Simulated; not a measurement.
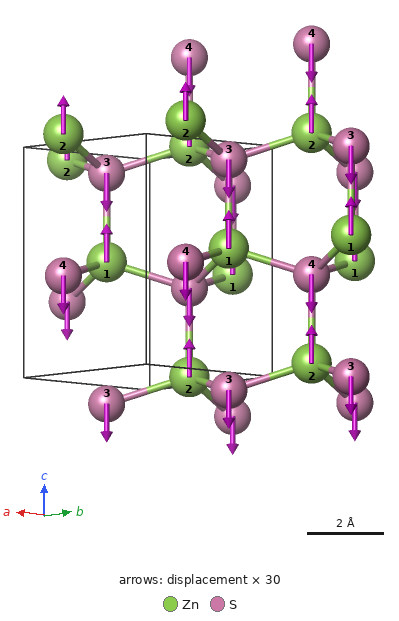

This is a relaxation of a crystal of ZnS (set up in P6_3mc). The starting structure is drawn; purple arrows show the displacements (the part carried along by the change of the cell is left out), 30 times their true length.

The picture is a ball-and-stick view of the cell of the calculation, repeated 1 × 2 × 1 with one cell outlined, seen from a free direction.

The run lets cell and atoms move.

Computed with an electronic-structure code, Kohn-Sham DFT of a periodic cell, PBE with D3(BJ), built-in PAW.

The input:
```yaml
crystal:
  lattice:
    - [3.811, 0.0, 0.0]
    - [-1.9055, 3.3004228138, 0.0]
    - [0.0, 0.0, 6.234]
  atoms:
    - { symbol: Zn, position: [0.6666666667, 0.3333333333, 0.5] }
    - { symbol: Zn, position: [0.3333333333, 0.6666666667, 0.0] }
    - { symbol: S, position: [0.6666666667, 0.3333333333, 0.885] }
    - { symbol: S, position: [0.3333333333, 0.6666666667, 0.385] }
hamiltonian:
  xc: pbe
  pseudopotentials: { kind: paw }
  dispersion: d3bj
kpoints:
  mp_grid: { grid: [8, 8, 5] }
scf:
  occupations: { method: fermi_dirac, width: 0.05 }
output:
  forces: true
  stress: true
relax:
  f_tol: 0.01
  max_steps: 40
  cell: { stress_tol: 0.05 }
```

Run as
```bash
dft run input.yaml --threads 2 --pin off --max-ram 5632MiB --backend cpu --events-out ev --progress --plain --runs-dir out
```

Describe the change and its energy.

Answer. The energy falls by 5.8 meV per atom in 3 accepted moves (4 points after the start). The largest force component goes from 0.32 to under 0.0001 eV/Å. The pressure goes from −0.44 to 0.03 GPa. The SCF was repeated once at an unchanged geometry on a basis and grid sized afresh for the cell, which shifted the energy by 0.1 meV per atom at most. The largest moves relative to the cell, 0.035 Å, are those of Zn1, Zn2, S3 and S4. Zn2 goes along +c. Largest moves by element: Zn 0.035 Å, S 0.035 Å. Cell: a = b 3.811 → 3.794 Å (−0.4 %), c 6.234 → 6.235 Å (0.0 %). Volume −0.9 %. Some distances before and after: Zn1–S3 2.400 → 2.331 Å, Zn1–S4 2.314 → 2.328 Å. The space group stays P6_3mc (No. 186).

The PBE+D3(BJ) cell relaxation behind this (4 atoms in its input) took 24 s of wall time on 2 threads of Intel Xeon at 2.5 GHz (Skylake/Cascade Lake), with a peak memory of 0.37 GiB. The host was shared, so the time is rough. The program was a development build.
